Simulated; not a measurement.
CSO: several calculations on one system

Part 1: A change

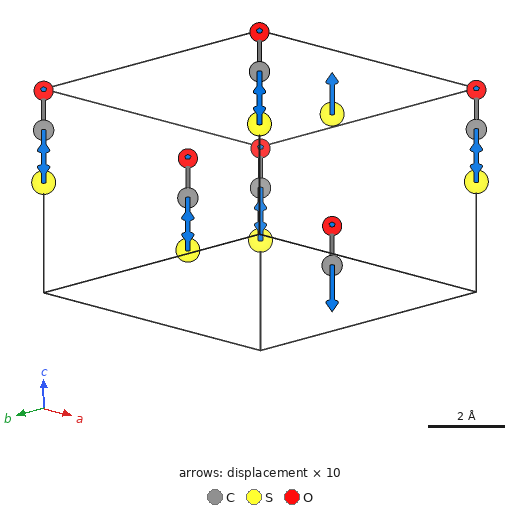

A symmetric starting cell of CSO. The blue arrows show how the atoms are displaced (without the part that the change of the cell carries along), magnified 10 times. Besides, the cell is strained by +9.1 % along c and +0.1 % across it (volume +9.2 %). A ball-and-stick model of the conventional cell (3 times the calculation's cell), seen from a free direction. Lengths and directions refer to the drawn axes.

Theory: DFT PBEsol, scalar-relativistic, plane waves, PAW. Settings: plane-wave cutoff 420 eV; k-point mesh 6 × 6 × 6; occupations gaussian; smearing width 0.02 eV; no spin polarisation.

Q: How are the atoms displaced, and what does the calculation give?

A: Atoms are displaced by up to 0.14 Å (root mean square over those that move 0.11 Å) relative to the cell: C 0.14 Å along −c, O 0.01 Å along +c, S 0.13 Å along +c. No relaxation follows. The starting cell wasn't computed here and needn't be at equilibrium, so the pressure needn't be due to the change alone. The pressure is −3.0 GPa (not all of it need come from the change, since the unchanged cell can be under pressure at this level too). The principal stresses (compression positive) are −8.4 GPa along c and −0.3 GPa across it. The largest force is 17 eV/Å, on the C atom, along +c. The forces mostly point back along the displacements (cosine −0.86). Near-neighbour distances before and after: C–O 1.176 → 1.437 Å, C–S 1.558 → 1.433 Å. The space group stays R3m (No. 160).

Part 2: A change

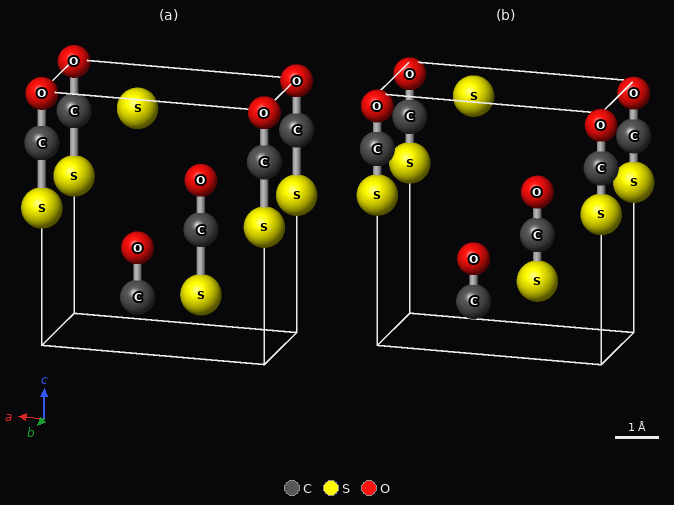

Left: a symmetric starting cell of CSO. Right: the same structure after one change, at the same scale. The picture is a ball-and-stick view of the conventional cell (3 times the calculation's cell), seen from a free direction. Lengths and directions refer to the drawn axes.

The calculation used an electronic-structure code, DFT PBEsol, scalar-relativistic, plane waves, PAW. (plane-wave cutoff 420 eV; k-point mesh 6 × 6 × 6; occupations gaussian; smearing width 0.02 eV; no spin polarisation)

Which change leads from the left to the right?

The cell is strained by −0.9 % along c and +0.6 % across it (volume +0.3 %) and atoms are displaced by up to 0.34 Å (root mean square over those that move 0.25 Å) relative to the cell: C 0.10 Å along −c, O 0.24 Å along −c, S 0.34 Å along +c. No relaxation follows. The starting cell wasn't computed here and needn't be at equilibrium, so the pressure needn't be due to the change alone.

What does the change do?

The pressure is 86.2 GPa (not all of it need come from the change, since the unchanged cell can be under pressure at this level too). The principal stresses (compression positive) are 258.9 GPa along c and −0.2 GPa across it. The largest force is 85 eV/Å, on the S atom, along −c. The forces mostly point back along the displacements (cosine −0.91). Some distances before and after: C–S 1.558 → 1.107 Å, C–O 1.176 → 1.019 Å. The space group stays R3m (No. 160).

Part 3: Distortion

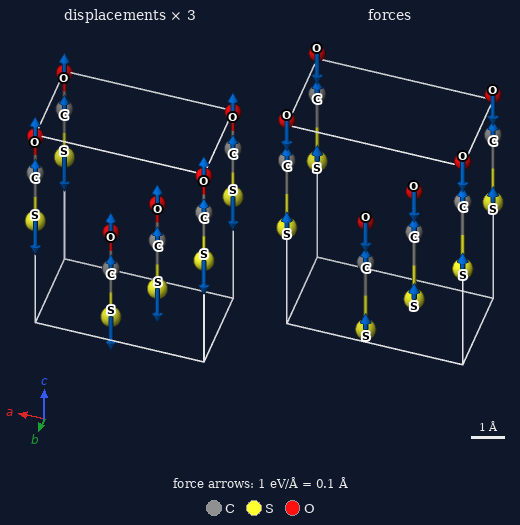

Left: a symmetric starting cell of CSO, with blue arrows for the displacements applied to it (without the part that the change of the cell carries along). Right: the displaced structure with the computed forces. Besides, the cell is strained by +5.8 % along c and +4.3 % across it (volume +15.1 %). A ball-and-stick model of the conventional cell (3 times the calculation's cell), seen from a free direction. Lengths and directions refer to the drawn axes.

All numbers below come from DFT PBEsol, scalar-relativistic, plane waves, PAW. Set-up: plane-wave cutoff 420 eV; k-point mesh 6 × 6 × 6; occupations gaussian; smearing width 0.02 eV; no spin polarisation.

Q: Describe the distortion and the response.

A: Atoms are displaced by up to 0.37 Å (root mean square over those that move 0.26 Å) relative to the cell: C 0.15 Å along +c, O 0.22 Å along +c, S 0.37 Å along −c. No relaxation follows. The starting cell wasn't computed here and needn't be at equilibrium, so the pressure needn't be due to the change alone. The pressure is −15.8 GPa (not all of it need come from the change, since the unchanged cell can be under pressure at this level too). The principal stresses (compression positive) are −46.7 GPa along c and −0.4 GPa across it. The largest force is 10 eV/Å, on the O atom, along −c. The forces point partly back along the displacements (cosine −0.60). Among the bonded contacts that change: C–S 1.558 → 2.176 Å, C–O 1.176 → 1.307 Å. The space group stays R3m (No. 160).

Run times: 3 timed runs behind this (PBEsol single point; inputs of 3 atoms) took 4.1 to 5.3 s of wall time each, on one thread (processor not recorded). The program was a development build.
